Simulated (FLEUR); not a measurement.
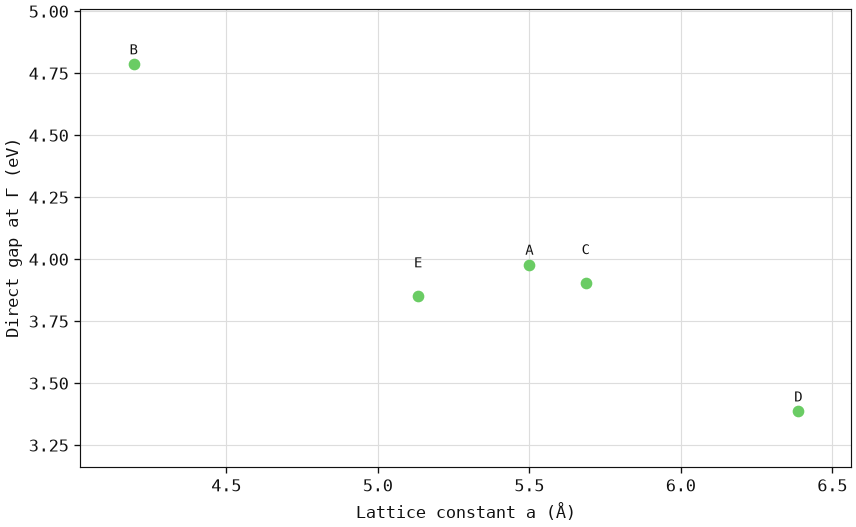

Direct gap at Γ, for five rocksalt crystals against the lattice constant, each in its database cell. All by FLEUR with LDA, without spin-orbit coupling, no moments; potentials: all-electron.

Question: Which letter is which compound? They are MgO, BaS, BaO, SrO and CaS.

Answer: A is BaO; B is MgO; C is CaS; D is BaS; E is SrO.

Question: Does the value at Γ follow the lattice constant?

Answer: Closely: it falls by about 0.6 eV per Å (correlation −0.95). More than one element changes from compound to compound, so size isn't the only cause. The lowest value is 3.39 eV (BaS) and the highest 4.79 eV (MgO).

| compound | a (Å) | k mesh | Γ (eV) | smallest gap found (eV) |
| --- | --- | --- | --- | --- |
| MgO | 4.194 | 11×11×11 | 4.79 | 4.79 |
| SrO | 5.133 | 9×9×9 | 3.85 | 3.15 |
| BaO | 5.500 | 8×8×8 | 3.98 | 1.83 |
| CaS | 5.686 | 8×8×8 | 3.91 | 2.14 |
| BaS | 6.388 | 7×7×7 | 3.39 | 2.01 |

LDA, GGA and most meta-GGA functionals understate gaps. BaO and BaS: spin-orbit coupling is left out, which matters for Ba. MgO: the cell is a database's computed one. The cells aren't all at rest for this functional, so they lie at different pressures. In SrO, BaO, CaS and BaS the smallest gap is indirect or lies off these points.

Cost: 5 timed runs behind this (LDA band structure; inputs of 2 atoms) needed 21 to 38 s of wall time each (median 23 s), on one thread of various Arm Neoverse and Intel Xeon processors. Launch command: `inpgen -f crystal.txt -profile fastHighL; fleur_MPI; fleur_MPI (bands)`. The hosts were shared with other jobs.
